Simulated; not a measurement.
**AlGaN2: single-point calculation**

- system: AlGaN2 (P-4m2, 4 atoms in the cell)
- method: DFT r2SCAN, scalar-relativistic, plane waves, PAW, no spin polarisation

The structure derives from a Materials Project entry. It belongs to a series of runs on one base structure; here: strain -0.030 along x and y, +0.030 along z, atoms carried along. Figures and captions count atoms from 1; the log counts them from 0 in places.

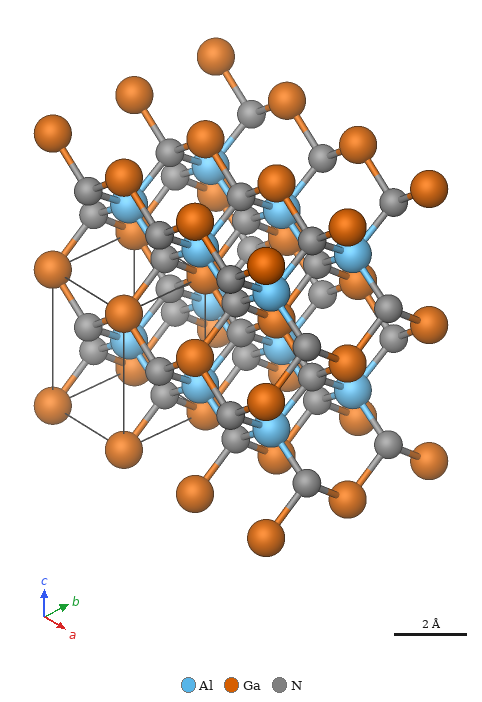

**Figure 1.** The structure (ball-and-stick view of the cell of the calculation, repeated 3 × 2 × 2, seen at an oblique angle). An atom can appear more than once, as a periodic image.

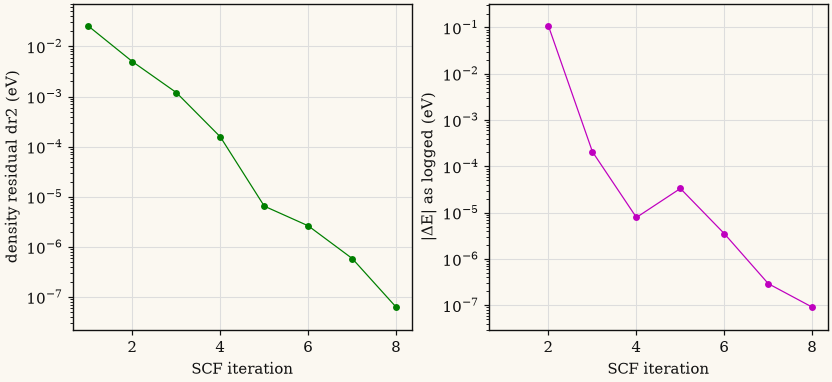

**Figure 2.** Convergence of the self-consistent field: density residual dr2 and size of the energy change against the SCF iteration. The residual falls at every step.

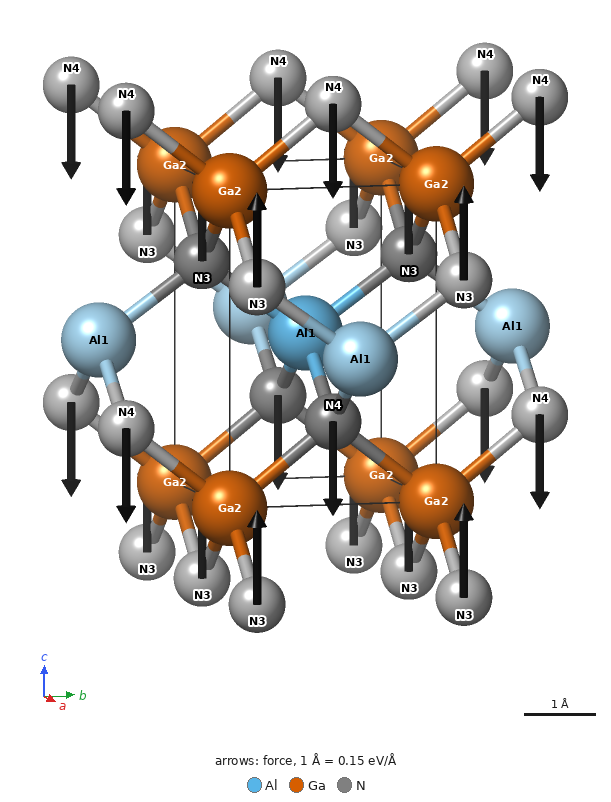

**Figure 3.** Forces on the atoms as black arrows (ball-and-stick view of the cell of the calculation, seen slightly off an axis; neighbours outside the cell are drawn fainter; atoms are numbered from 1 in the order of the input). The largest act on N3, N4 (0.20 eV/Å). The geometry is not a stationary point of this energy.

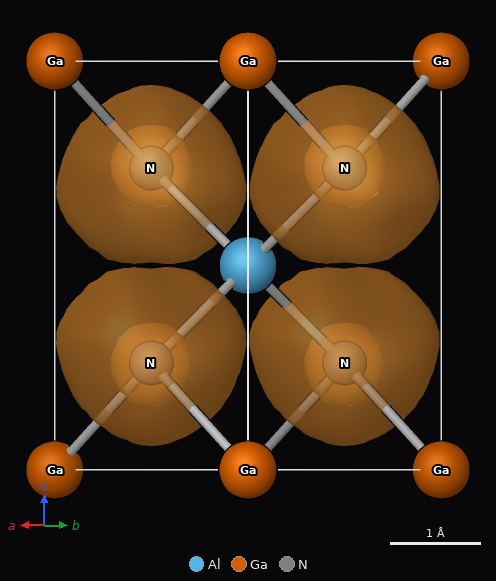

**Figure 4.** Isosurface of the ELF at 0.7 (orange), seen along [110]. Core shells and regions of very low density are left out. Sticks mark near contacts. The outline is the cell set on symmetry axes. Values along some short contacts: Al–N (1.87 Å): the ELF peaks at about 0.90 between the atoms, which marks a polar covalent bond. Ga–N (1.93 Å): the ELF is about 0.45 at the midpoint. The plotted fields are those of the smooth pseudo-waves, so they aren't physical inside the PAW spheres.

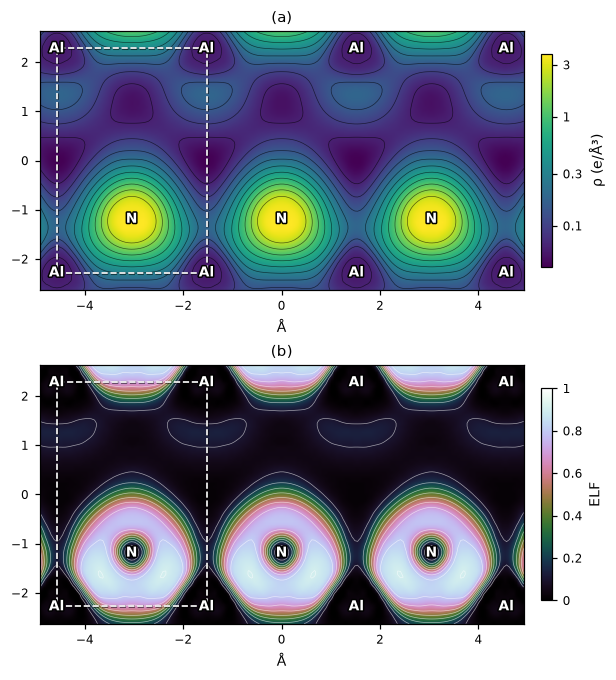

**Figure 5.** (a) valence pseudo-density; (b) ELF on the (100) plane of the conventional cell. Al–N (1.87 Å): the density is about 0.72 e/Å³ at the midpoint; the ELF peaks at about 0.90 between the atoms, which marks a shared but strongly polarised pair. Away from the nuclei the density in this plane falls to 0.04 e/Å³ at its lowest.

The input that produced these results follows, with the program's output.

**Input**
```yaml
crystal:
  lattice:
    - [3.0466507372, 0.0, 0.0]
    - [0.0, 3.0466507372, 0.0]
    - [0.0, 0.0, 4.5565530782]
  atoms:
    - { symbol: Al, position: [0.5, 0.5, 0.5] }
    - { symbol: Ga, position: [0.0, 0.0, 0.0] }
    - { symbol: "N", position: [0.5, 0.0, 0.73826481] }
    - { symbol: "N", position: [0.0, 0.5, 0.26173519] }
basis:
  ecutwfc: 500
kpoints:
  mp_grid: { grid: [8, 8, 6] }
hamiltonian:
  xc: r2scan
scf:
  occupations: { method: gaussian, width: 0.05 }
output:
  forces: true
  stress: true
  eigenvalues: true
  write_density: true
  write_potential: true
  elf: true
  volumetric_format: npy
```

Command:
```bash
dft run input.yaml --threads 1 --pin off --max-ram 2560MiB --backend cpu --events-out ev --progress --plain --runs-dir out
```

**Output**
```
Engine: dft, x86_64-unknown-linux-gnu
Pseudopotentials: kind: paw
Pseudopotential: Al, paw, valence charge 3, recommended cutoff 500 eV (meta_gga), Al.paw
Pseudopotential: Ga, paw, valence charge 13, recommended cutoff 500 eV (meta_gga), Ga.paw
Pseudopotential: N, paw, valence charge 5, recommended cutoff 500 eV (meta_gga), N.paw
Functional definition: r2SCAN
  parameter k0 = 0.174
  parameter k1 = 0.065
  parameter a1 = 4.9479
  exchange = r2scan_x(k0 = k0, k1 = k1, a1 = a1)
  correlation = r2scan_c
Crystal: 4 atoms, lattice volume = 42.294 Å³
Basis set: ecut = 500 eV, 1081 PW (Γ), exchange–correlation on 96×96×144 points (64 copies of the dense FFT grid, shifted against one another)
Bands: 17, of which v1, the nominal top of the filled ones, is band 13 counted from 1 (12 counted from 0)
Symmetry: 8 space group operations
Space group: P-4m2 (ITA 115), of the structure as read, at distance tolerance 3.5e-5 Å
k-points: 60 of 384 (time reversal used)
Non-local potential: Al, projectors of the file, l = 0: 2, l = 1: 2, l = 2: 1
Non-local potential: Ga, projectors of the file, l = 0: 2, l = 1: 2, l = 2: 3, l = 3: 1
Non-local potential: N, projectors of the file, l = 0: 2, l = 1: 2, l = 2: 1
PAW form: soft (Blöchl's): semilocal exchange-correlation on the pseudo side does not see the compensation charge
PAW frozen core: Al, regenerated for the run's functional (the file was generated under x = pbe(κ = 0.804, μ = 0.2195149727645171), c = pbe(β = 0.06672455060314922))
PAW frozen core: Ga, regenerated for the run's functional (the file was generated under x = pbe(κ = 0.804, μ = 0.2195149727645171), c = pbe(β = 0.06672455060314922))
PAW frozen core: N, regenerated for the run's functional (the file was generated under x = pbe(κ = 0.804, μ = 0.2195149727645171), c = pbe(β = 0.06672455060314922))
PAW one-centre angular grid: Al, 302 points (default); XC on 160 Gauss nodes
PAW one-centre angular grid: Ga, 590 points (default); XC on 160 Gauss nodes
PAW one-centre angular grid: N, 302 points (default); XC on 160 Gauss nodes
Initial density: superposition of atomic densities (neutral atoms: chi_scale 0, normalization atom), corrected by the library's trained network
Initial wavefunctions: pseudopotential atomic-orbital guess
Functional: x = r2scan, c = r2scan; τ floored in thin density (d = 2e-4 eV/Å³)
SCF iter   1: F=—  HF=-5104.627699 eV  |F-HF|=—  |Δ(HF+E_count)|=         —  Δρ=9.98e-3  dr2=2.54e-2  dr2_τ=2.71e-1  ethr=1.77e-3  ⟨swp⟩=5.4  Hψ=5195  notcnv=0
preconditioner: auto → none  [insulator: Δε(μ)=3.426 eV  Ē_g=16.948 eV  σ=0.050 eV  W_gap=1.00  n_scr=14 (ndim 8)  ℏωp=29.1 eV  f_vac=0.000  D(μ)=0.00/eV (n_scr^D=0)  ε∞_Penn≈4.0]
SCF iter   2: F=—  HF=-5104.734635 eV  |F-HF|=—  |Δ(HF+E_count)|=   1.07e-1  Δρ=4.49e-3  dr2=4.98e-3  dr2_τ=1.89e-4  ethr=9.78e-5  ⟨swp⟩=2.2  Hψ=2541  notcnv=0
SCF iter   3: F=—  HF=-5104.734428 eV  |F-HF|=—  |Δ(HF+E_count)|=   2.07e-4  Δρ=2.78e-3  dr2=1.20e-3  dr2_τ=7.15e-5  ethr=1.92e-5  ⟨swp⟩=2.0  Hψ=1885  notcnv=0
SCF iter   4: F=—  HF=-5104.734421 eV  |F-HF|=—  |Δ(HF+E_count)|=   7.91e-6  Δρ=5.76e-4  dr2=1.57e-4  dr2_τ=4.83e-5  ethr=4.62e-6  ⟨swp⟩=2.2  Hψ=1672  notcnv=0
SCF iter   5: F=—  HF=-5104.734387 eV  |F-HF|=—  |Δ(HF+E_count)|=   3.34e-5  Δρ=1.29e-4  dr2=6.52e-6  dr2_τ=3.88e-7  ethr=6.05e-7  ⟨swp⟩=2.4  Hψ=1750  notcnv=0
SCF iter   6: F=—  HF=-5104.734384 eV  |F-HF|=—  |Δ(HF+E_count)|=   3.53e-6  Δρ=7.84e-5  dr2=2.64e-6  dr2_τ=1.54e-7  ethr=2.51e-8  ⟨swp⟩=2.0  Hψ=1793  notcnv=0
SCF iter   7: F=—  HF=-5104.734383 eV  |F-HF|=—  |Δ(HF+E_count)|=   2.94e-7  Δρ=3.70e-5  dr2=5.89e-7  dr2_τ=7.02e-9  ethr=1.02e-8  ⟨swp⟩=2.0  Hψ=1380  notcnv=0
SCF iter   8: F=-5104.734383 eV  HF=-5104.734383 eV  |F-HF|=3.56e-8  |Δ(HF+E_count)|=   9.14e-8  Δρ=1.20e-5  dr2=6.30e-8  dr2_τ=1.31e-9  ethr=3.85e-10  ⟨swp⟩=6.0  Hψ=6137  notcnv=0
SCF 1 converged in 8 iterations: F = -5104.734383 eV  dr2 = 6.30e-8
  greatest PAW one-centre occupation: 0.995 electrons in one spin orbital (limit 2), on the Ga atom at site 1 (counted from 0), in its partial waves of l = 2
SCF converged after 8 iterations
Free energy (F): -5104.734383 eV
Harris-Foulkes:  -5104.734383 eV  (|F-HF|=3.56e-8)
Internal energy: -5104.734383 eV  (E = F + TS)
E sigma→0 (E₀):  -5104.734383 eV
Fermi energy:    10.399136 eV
--- Per-component energies (eV) ---
  E_band       = -3.417642
  E_kinetic    = 410.128917
  E_local      = -2459.044031  (includes V_loc(G=0)·N_el)
  E_nonlocal   = 531.178585
  E_hartree    = 1119.895173
  E_xc         = -221.441646
  E_vxc        = -263.884626  (∫ρ·V_xc dr)
  E_paw        = -2739.916198  (= ΣΔE_a)
  E_vpaw       = -475.851449  (= ΣTr[D̂ρ^β])
  E_aug_tail   = -0.000007  (compensation charges beyond the density's cutoff)
  E_vtau       = 14.269290  (kinetic-family band-sum trace: ∫τ·v_τ [+ j·A + Jᵃ·Aᵃ] dr)
  E_ewald      = -1744.762868
  E_core_change = -0.772307  (= ΣΔE_core)
  E_smearing   = -0.000000  (= −TS)
  E_closure    = -0.000000  (closes the sum)
  Σ components = -5104.734383   (vs F -5104.734383, Δ=0.00e0)
--- Forces (eV/Å), atoms counted from 1 ---
  atom   1  Al    -0.00000000     0.00000000     0.00000000
  atom   2  Ga    -0.00000000     0.00000000     0.00000000
  atom   3  N      0.00000000     0.00000000     0.20410778
  atom   4  N      0.00000000     0.00000000    -0.20410778
  max |Σ_I F_I| component: 2.43e-17 eV/Å
--- Stress (GPa, compression-positive) ---
        9.402975       0.000000      -0.000000
        0.000000       9.402975       0.000000
       -0.000000       0.000000      -0.217182
  P = ⅓ Tr σ = 6.1963 GPa (61.963 kbar)
--- Band table (eV; the first three rows and the last of 60) ---
  k-point 0: bands = ["-7.9501", "-6.3104", "-4.8284", "-4.8284", "-4.7675", "-4.6188", "-3.9203", "2.4180", "6.4307", "6.4307", "8.1326", "8.6573", "8.6573", "12.1405", "12.9538", "17.8033", "20.8801"]
  k-point 1: bands = ["-7.8347", "-6.3788", "-4.8299", "-4.8299", "-4.7659", "-4.6188", "-4.1215", "2.7913", "6.5438", "6.5438", "7.5815", "8.4914", "8.4914", "12.6856", "13.3002", "17.9232", "20.4715"]
  k-point 2: bands = ["-7.5180", "-6.6084", "-4.8327", "-4.8327", "-4.7595", "-4.6187", "-4.4872", "3.6821", "6.4838", "6.8482", "6.8482", "8.0844", "8.0844", "13.7569", "14.1228", "17.9938", "19.3646"]
  k-point 59: bands = ["-6.2574", "-6.2574", "-4.8613", "-4.6492", "-4.6253", "-3.3912", "-3.3912", "3.4472", "4.1435", "4.4281", "5.1525", "5.2425", "5.2425", "15.0721", "15.0721", "18.3293", "19.7551"]
```

**Key numbers**

```csv
quantity,value
outcome,converged
space group (tolerance 0.01 Å),P-4m2 (115)
electrons treated,26
free energy,−5104.7344 eV
Fermi energy,10.399 eV
gap on the k-point mesh,3.48 eV
pressure,6.20 GPa
largest force (length of the vector),0.204 eV/Å
hardware,"1 thread of Intel Xeon @ 2.50GHz (Skylake/Cascade Lake), 192 GiB of memory available, shared host"
wall time,19 s
peak memory,0.5 GiB
```
